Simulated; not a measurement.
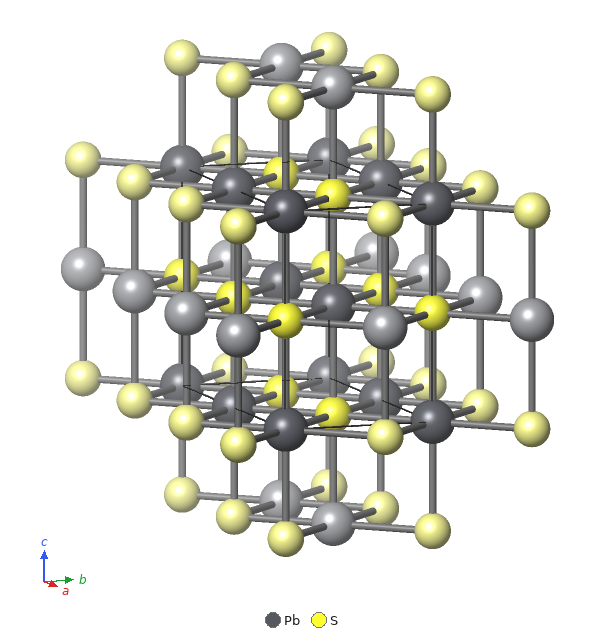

View slightly off an axis, drawn as a ball-and-stick model. Atoms at the boundary of the unit cell (the box) are drawn once for each face, edge or corner they touch. The first bonded neighbours in the surrounding cells are also shown, in fainter colours.

PbS, a = 8.397 Å, b = 4.199 Å, c = 5.955 Å, α = 90.00°, β = 90.00°, γ = 90.00°. Strictly the space group is I4/mmm (No. 139, within 0.01 Å). It is a distorted form of a face-centred cubic structure, space group Fm-3m (No. 225) within 0.25 Å: rock salt (NaCl type). Starting structure: a structure listed in the Materials Project. Earlier steps of the study may have refined or changed the cell and positions. It was run through an electronic-structure code as a DFT input.

This one geometry was computed with an electronic-structure code (DFT, plane waves, PAW) at six levels of theory: HSE06, PBE0, PBE with spin-orbit coupling, r2SCANh, r2SCAN and PBE.

Q: How does the band gap change with the level of theory?

A: PBE with spin-orbit coupling: a gap of 0.07 eV, direct; PBE: a gap of 0.38 eV, direct; r2SCAN: a gap of 0.63 eV, direct; HSE06: a gap of 0.82 eV, direct; r2SCANh: a gap of 1.02 eV, direct; PBE0: a gap of 1.43 eV, direct.

Q: Collect the results in a table.

A:
| level | cutoff (eV) | k-mesh of the run's cell | gap (eV) | pressure (GPa) |
| --- | --- | --- | --- | --- |
| HSE06 | 420 | 2×4×4 | 0.82 | 0.9 |
| PBE0 | 420 | 2×4×4 | 1.43 | 0.9 |
| PBE with spin-orbit coupling | 420 | 4×6×4 | 0.07 | 1.4 |
| r2SCANh | 500 | 2×4×4 | 1.02 | 0.9 |
| r2SCAN | 500 | 4×6×4 | 0.63 | 1.0 |
| PBE | 420 | 4×6×4 | 0.38 | 1.9 |

Gaps are taken on the k-mesh, the band path or extra points of each run.

Time and hardware: 6 timed runs behind this (inputs of 8 atoms) took 7.8 s to 2.1 min of wall time each (median 32 s), on 2 threads of AMD EPYC 7R13 (Zen 3), plus one NVIDIA H100 GPU for 4 of the runs. Among them: PBE band structure, 17 s on 2 threads; r2SCAN single point, 19 s on 2 threads; HSE06 single point, 44 s on one NVIDIA H100 GPU, with 2 threads; r2SCANh single point, 2.1 min on one NVIDIA H100 GPU, with 2 threads. Each time covers all that its run computed. The hosts were shared with other jobs. The program was a development build.
